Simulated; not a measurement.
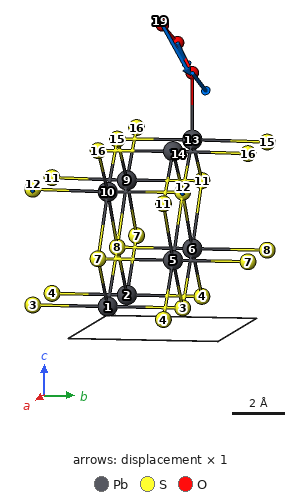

A constrained relaxation of a slab of composition Pb$_{8}$S$_{8}$O$_{3}$ (cut from the Fm-3m phase). The starting structure is drawn; blue arrows show the displacements, at their true length.

The picture is a ball-and-stick view of the cell of the calculation, outlined in the plane, without the vacuum (origin shifted), seen slightly off an axis.

Case: 1 O3 a cell, tilted, over a top Pb site. The slab is the (1 1 0) face of PbS with O3 on it. 8 atoms are held fixed.

All numbers below come from DFT PBE+D3(BJ), scalar-relativistic, plane waves, PAW. Set-up: plane-wave cutoff 420 eV; k-point mesh 2 × 3 × 1; occupations gaussian; smearing width 0.05 eV; no spin polarisation; dipole correction; atoms relaxed in a fixed cell; force threshold 0.04 eV/Å; at most 100 steps.

**Describe the change and its energy.**

Over 25 accepted moves (30 points after the start) the energy falls by 0.572 eV per cell of the calculation. The largest force component goes from 1.6 to 0.021 eV/Å. The line search rejected the trial steps at points 16, 18, 29 of the run, counted from 0. 2 steps only repeated the SCF at the same geometry. The forces were under the threshold at step 21, but the run went on from there. The atom that moves furthest is an O atom (2.31 Å at 29° to the normal (−c side)). By element the largest moves are O 2.31 Å, S 0.18 Å, Pb 0.17 Å. The lattice vectors keep their values. Near-neighbour distances that change, for instance: O–Pb 4.681 → 2.611 Å, Pb–S 2.967 → 3.224 Å, Pb–S 2.967 → 2.711 Å, Pb–S 3.219 → 3.044 Å. Bond angles that change, for instance: Pb–O–O 145.8° → 94.3°, S–Pb–O 131.1° → 82.9°, S–Pb–O 131.1° → 178.2°.

Limits of the set-up: the periodic images lie only 5.9 Å apart, so the values are limited by the cell's size.

The PBE+D3(BJ) relaxation behind this (19 atoms in its input) took 8.3 min on 4 threads of Intel Xeon at 2.6 GHz (Ice Lake), with a peak memory of 2.5 GiB. Launch command: `dft run input.yaml --threads 4 --pin off --max-ram 10240MiB --backend cpu --events-out ev --progress --plain --runs-dir out`. The host was shared with other jobs. The program was a development build.
